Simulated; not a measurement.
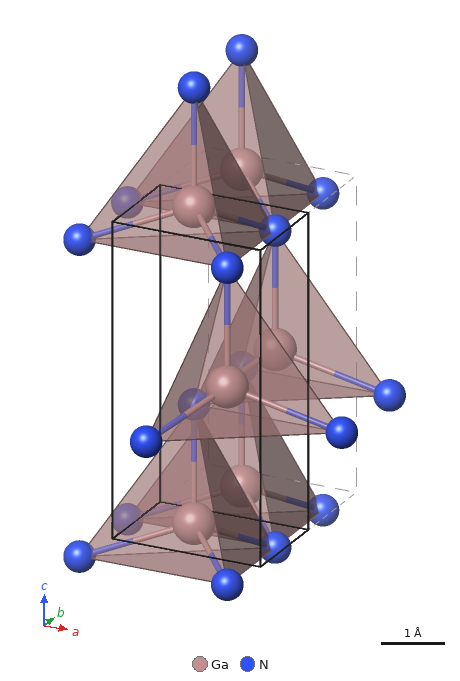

Polyhedral model, viewed slightly off an axis. Solid lines give the simulation cell, repeated here 1×2×1 times. Some atoms of the next cells are drawn as well.

The input:
```yaml
crystal:
  lattice:
    - [3.3469496427, 0.0, 0.0]
    - [-1.6734748214, 2.75396049, 0.0]
    - [0.0, 0.0, 5.166]
  atoms:
    - { symbol: Ga, position: [0.3333333333, 0.6666666667, 0.0] }
    - { symbol: Ga, position: [0.6666666667, 0.3333333333, 0.5] }
    - { symbol: "N", position: [0.3333333333, 0.6666666667, 0.375] }
    - { symbol: "N", position: [0.6666666667, 0.3333333333, 0.875] }
basis:
  ecutwfc: 420
kpoints:
  mp_grid: { grid: [12, 12, 6] }
hamiltonian:
  xc: pbe
scf:
  occupations: { method: gaussian, width: 0.05 }
output:
  forces: true
  stress: true
  eigenvalues: true
```
Run as:
```sh
dft run input.yaml --threads 1 --pin off --max-ram 2560MiB --backend cpu --events-out ev --progress --plain --runs-dir out
```

Theory: DFT PBE, scalar-relativistic, plane waves, PAW. Numerical settings: a kinetic-energy cutoff of 420 eV, k-point mesh 12×12×6, Gaussian smearing of 0.05 eV, no spin polarisation.

Question: Metal or not?

Answer: A semiconductor at this level, with a gap of 1.56 eV on the k-mesh (the true edges may lie between mesh points, so the gap can be somewhat smaller).

Question: Under what pressure is the structure?

Answer: The computed pressure is -1.5 GPa (stretched: it would shrink). The stress isn't hydrostatic: its largest component is 11.6 GPa in size.

Origin of the cell: a structure as deposited in the Crystallography Open Database. The cell was then strained or its atoms displaced on purpose. An electronic-structure calculation with the program was run on it.

Timing: the PBE single point behind this (4 atoms in its input) needed 9.4 s of wall time on one thread of Intel Xeon Platinum 8488C (Sapphire Rapids), with a peak memory of 0.51 GiB. The host was shared with other jobs. The program was a development build.
